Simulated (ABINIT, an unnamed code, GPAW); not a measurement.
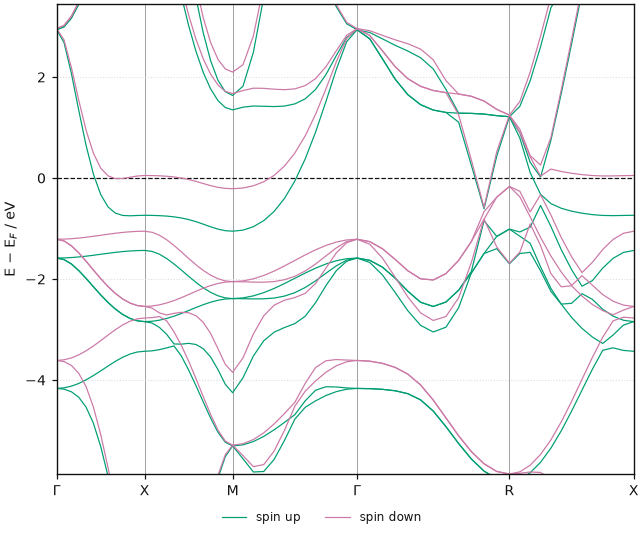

Band structure. Energies are counted from the Fermi level.

Q: Which system does the plot belong to?
A. hcp Re, space group P6_3/mmc (No. 194), 2 atoms in the cell (a = 2.761 Å, c = 4.458 Å (hexagonal axes)); BP86
B. CsCl-type CoSi, space group Pm-3m (No. 221), 2 atoms in the cell (cubic a = 2.781 Å); PBEsol
C. rocksalt CdS, space group Fm-3m (No. 225), 2 atoms in the primitive cell (cubic a = 5.506 Å); PBEsol+SOC

A: B. A metal: bands cross the Fermi level along this path. At Γ the nearest levels lie 1.21 eV below and 2.94 eV above the Fermi level. A simple cubic lattice: the path Γ–X–M–Γ–R–X runs through the special points of its Brillouin zone.

Computed with the unnamed code: PBEsol, all-electron LAPW, collinear spin, ferromagnetic start, no spin-orbit coupling, 10×10×10 k mesh, Fermi-Dirac smearing of 0.05 eV.

The run ends ferromagnetic, with 0.53 μB a cell. The magnetic state is the one that this start led to; another may lie lower. The cell is at −6 GPa in this functional. Most measured crystals of this composition in the Crystallography Open Database have another space group (No. 198). Bands are joined in order of energy, so crossings between the computed points show as kinks or gaps.

Wall time with 2 atoms in the input: PBEsol band structure in the unnamed code, 5.2 s on 2 threads of AMD EPYC 9R45 (Zen 5). Time covers all that its run computed. The hosts were shared with other jobs. The unnamed code was a development build.
